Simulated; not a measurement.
## Energy of InGaAs₂ along a shift of atoms along one path

System: InGaAs₂ (P1, 4 atoms in the cell).
Method: DFT r2SCAN, scalar-relativistic, plane waves, PAW, no spin polarisation.

The 8 runs differ only in the geometry, by a shift of atoms along one path in a fixed cell. The shift s is measured from run 5: As3 moves along the Cartesian direction (−0.97, −0.26, 0.00), and In1, Ga2 and As4 with it in fixed proportion. The structure derives from a Materials Project entry.

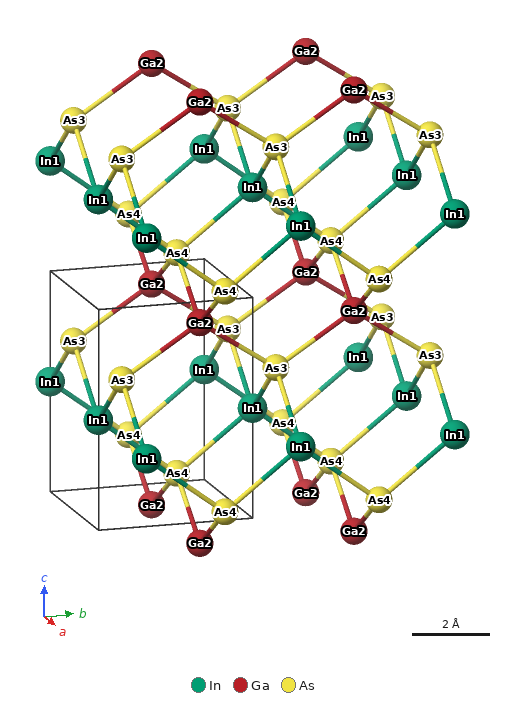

Figure 1. The structure of run 5 (ball-and-stick view of the cell of the calculation, repeated 2 × 2 × 2, seen slightly off an axis; atoms are numbered from 1 in the order of the input). An atom can appear more than once, as a periodic image.

**Input of run 5**
```yaml
crystal:
  lattice:
    - [4.2250012014, 0.0, 0.0]
    - [0.0, 4.2250012014, 0.0]
    - [0.0, 0.0, 5.962148]
  atoms:
    - { symbol: In, position: [0.005472527, -0.0028295728, 0.5] }
    - { symbol: Ga, position: [0.4963278245, 0.5018987002, 0.0] }
    - { symbol: As, position: [0.4897104733, -0.0027508146, 0.768475] }
    - { symbol: As, position: [0.0053202049, 0.5053202049, 0.231525] }
basis:
  ecutwfc: 500
kpoints:
  mp_grid: { grid: [8, 8, 6] }
hamiltonian:
  xc: r2scan
scf:
  occupations: { method: gaussian, width: 0.03 }
output:
  forces: true
  stress: true
  eigenvalues: true
```

Command:
```bash
dft run input.yaml --threads 2 --pin off --max-ram 5120MiB --backend cpu --events-out ev --progress --plain --runs-dir out
```

Run 7 differs from it as follows:
```diff
-    - { symbol: In, position: [0.005472527, -0.0028295728, 0.5] }
-    - { symbol: Ga, position: [0.4963278245, 0.5018987002, 0.0] }
-    - { symbol: As, position: [0.4897104733, -0.0027508146, 0.768475] }
-    - { symbol: As, position: [0.0053202049, 0.5053202049, 0.231525] }
+    - { symbol: In, position: [0.0109450541, -0.0056591457, 0.5] }
+    - { symbol: Ga, position: [0.4926556489, 0.5037974004, 0.0] }
+    - { symbol: As, position: [0.4794209465, -0.0055016293, 0.768475] }
+    - { symbol: As, position: [0.0106404099, 0.5106404099, 0.231525] }
```

**Results, with one run withheld**

```tsv
run	shift s of As3 (Å)	free energy per atom, from the lowest run given (meV)	pressure (GPa)	gap on the mesh (eV)	force along the path (eV/Å)
1	−0.1650	46.39	−1.61	0.05	3.155
2	−0.1050	11.01	−2.18	0.04	1.567
3	−0.0300	0.00	−2.36	0.06	−0.391
4	−0.0150	2.20	−2.32	0.05	−0.782
5	0.0000	5.87	−2.26	0.05	−1.174
6	0.0300	17.62	−2.07	0.04	−1.961
7	0.0450	?	?	?	?
8	0.0600	35.30	−1.79	0.05	−2.755
```

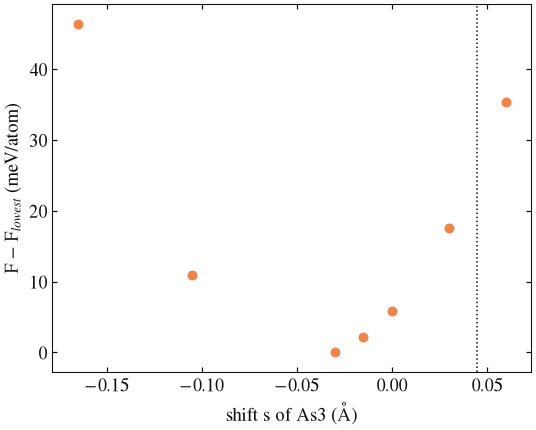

Figure 2. Free energy per atom of the runs given; the dotted line marks run 7.

What should run 7 give?

A cubic polynomial in the coordinate, fitted to the 7 runs given, misses them by at most 0.02 meV per atom. With x = s + 0.0321, it reads F = −0.20804 + 84.512 x + 3270 x² − 30.38 x³ (meV per atom). At run 7 it gives 25.73 meV per atom, and the run itself gives 25.72. The slope of the fit gives a force −dF/ds of −2.353 eV/Å along the path (summed over the atoms that move), and the printed forces give −2.357 eV/Å. The fit has its minimum at s = −0.0450 Å.

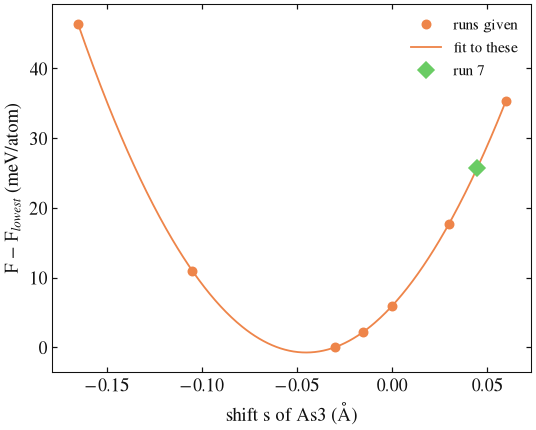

Figure 3. The fit and the withheld run.

**Output, shortened to warnings, some set-up lines, iterations and results (run 7)**
```
Basis set: ecut = 500 eV, 2725 PW (Γ), exchange–correlation on 128×128×180 points (64 copies of the dense FFT grid, shifted against one another)
Symmetry: 1 space group operations
k-points: 196 of 384 (time reversal used)
Initial density: superposition of atomic densities (neutral atoms: chi_scale 0, normalization atom), corrected by the library's trained network
[...]
SCF iter   1: F=—  HF=-19132.686571 eV  |F-HF|=—  |Δ(HF+E_count)|=         —  Δρ=6.85e-3  dr2=2.18e-2  dr2_τ=1.09e-2  ethr=1.77e-3  ⟨swp⟩=6.4  Hψ=27322  notcnv=0
SCF iter   2: F=—  HF=-19132.698091 eV  |F-HF|=—  |Δ(HF+E_count)|=   1.15e-2  Δρ=2.28e-3  dr2=3.72e-3  dr2_τ=1.06e-4  ethr=3.90e-5  ⟨swp⟩=2.3  Hψ=14626  notcnv=0  defer=332
SCF iter   3: F=—  HF=-19132.698159 eV  |F-HF|=—  |Δ(HF+E_count)|=   6.84e-5  Δρ=1.46e-3  dr2=1.33e-3  dr2_τ=1.83e-5  ethr=6.64e-6  ⟨swp⟩=2.9  Hψ=9645  notcnv=0  defer=136
SCF iter   4: F=—  HF=-19132.698343 eV  |F-HF|=—  |Δ(HF+E_count)|=   1.84e-4  Δρ=2.55e-4  dr2=9.04e-5  dr2_τ=1.52e-6  ethr=2.37e-6  ⟨swp⟩=2.0  Hψ=8045  notcnv=0  defer=136
SCF iter   5: F=—  HF=-19132.698365 eV  |F-HF|=—  |Δ(HF+E_count)|=   2.13e-5  Δρ=8.64e-5  dr2=1.11e-5  dr2_τ=1.61e-7  ethr=1.61e-7  ⟨swp⟩=2.0  Hψ=11821  notcnv=0  defer=136
SCF iter   6: F=—  HF=-19132.698368 eV  |F-HF|=—  |Δ(HF+E_count)|=   3.23e-6  Δρ=4.07e-5  dr2=2.41e-6  dr2_τ=3.19e-8  ethr=1.98e-8  ⟨swp⟩=2.0  Hψ=11820  notcnv=0  defer=136
SCF iter   7: F=-19132.698369 eV  HF=-19132.698369 eV  |F-HF|=4.94e-8  |Δ(HF+E_count)|=   1.24e-6  Δρ=7.45e-6  dr2=6.61e-8  dr2_τ=9.26e-10  ethr=1.79e-10  ⟨swp⟩=6.4  Hψ=29738 …
SCF 1 converged in 7 iterations: F = -19132.698369 eV  dr2 = 6.61e-8
SCF converged after 7 iterations
Free energy (F): -19132.698369 eV
Harris-Foulkes:  -19132.698369 eV  (|F-HF|=4.94e-8)
Internal energy: -19132.698314 eV  (E = F + TS)
E sigma→0 (E₀):  -19132.698342 eV
Entropy (-TS):   -0.000055 eV (-0.014 meV/atom)
Fermi energy:    7.114620 eV
--- Per-component energies (eV) ---
  E_band       = -699.386033
  E_kinetic    = 562.271482
  E_local      = -7409.331465  (includes V_loc(G=0)·N_el)
  E_nonlocal   = -544.853927
  E_hartree    = 3653.196024
  E_xc         = -410.053351
  E_vxc        = -332.637691  (∫ρ·V_xc dr)
  E_paw        = -9885.345082  (= ΣΔE_a)
  E_vpaw       = -300.473554  (= ΣTr[D̂ρ^β])
  E_aug_tail   = -0.000043  (compensation charges beyond the density's cutoff)
  E_vtau       = 19.254260  (kinetic-family band-sum trace: ∫τ·v_τ [+ j·A + Jᵃ·Aᵃ] dr)
  E_ewald      = -5095.979613
  E_core_change = -2.602340  (= ΣΔE_core)
  E_smearing   = -0.000055  (= −TS)
  E_closure    = 0.000000  (closes the sum)
  Σ components = -19132.698369   (vs F -19132.698369, Δ=0.00e0)
--- Forces (eV/Å), atoms counted from 1 ---
  atom   1  In    -0.86258693     0.44337770    -0.12239533
  atom   2  Ga     0.35475868    -0.18167836    -0.04394562
  atom   3  As     1.05751655     0.28328321     0.21235964
  atom   4  As    -0.54969044    -0.54497958    -0.04601854
  max |Σ_I F_I| component: 2.97e-6 eV/Å
--- Stress (GPa, compression-positive) ---
       -2.056190      -0.006603       0.852686
       -0.006603      -2.384035       0.429113
        0.852686       0.429113      -1.379123
  P = ⅓ Tr σ = -1.9398 GPa (-19.398 kbar)
```

Run times: 8 timed runs behind this (r2SCAN single point; inputs of 4 atoms) needed 57 to 61 s of wall time each (median 58 s), on 2 threads of Intel Xeon Platinum 8259CL (Skylake/Cascade Lake). The hosts were shared, so the times are rough. The program was a development build.
